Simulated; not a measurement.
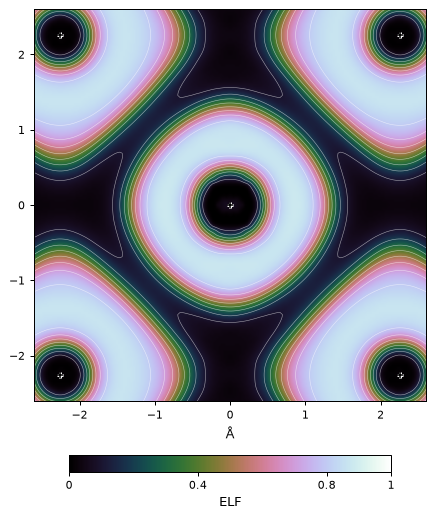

The electron localisation function on a plane through atoms (crosses mark nuclei in the plane).

All numbers below come from an electronic-structure code, DFT, PBEsol, PAW with the program's default frozen-core files, scalar-relativistic.

Candidates:
A. In, a = 3.34 Å, b = 3.34 Å, c = 24.62 Å, α = 90.00°, β = 90.00°, γ = 120.00°. Space group R-3m; a cell that goes back to a database of computed crystals (as listed there, or changed since), not necessarily the ambient phase; computed without spin polarisation.
B. C, a = 4.24 Å, b = 2.47 Å, c = 3.61 Å, α = 89.70°, β = 112.20°, γ = 90.29°. Space group P-1; changed on purpose from its base cell (equal xy, yz and zx shear strains of -1 %, PAW files); not relaxed (largest force 0.9 eV/Å).
C. BaS, a = 4.52 Å, b = 4.52 Å, c = 6.45 Å, α = 90.00°, β = 90.00°, γ = 90.00°. Space group I4/mmm; changed on purpose from its base cell (zz strain of +1 %, PAW files).

Which candidate gave the map?

Answer. Candidate C: BaS on the (001) plane of the conventional cell, which holds Ba and S. Ba–S (3.19 Å): the ELF peaks at about 0.85 in the valence shell of S, 0.8 Å from its nucleus, and drops to about 0.15 between the two atoms (a largely ionic contact).

Time and hardware: 3 timed runs behind this (inputs of 2 to 3 atoms) needed 3.1 to 31 s of wall time each, on one thread of Intel Xeon 6975P-C (Granite Rapids). Launch command of the longest: `dft run input.yaml --threads 1 --pin off --max-ram 6144MiB --backend cpu --events-out ev --progress --plain --runs-dir out`. The hosts were shared with other jobs. The program was a development build.
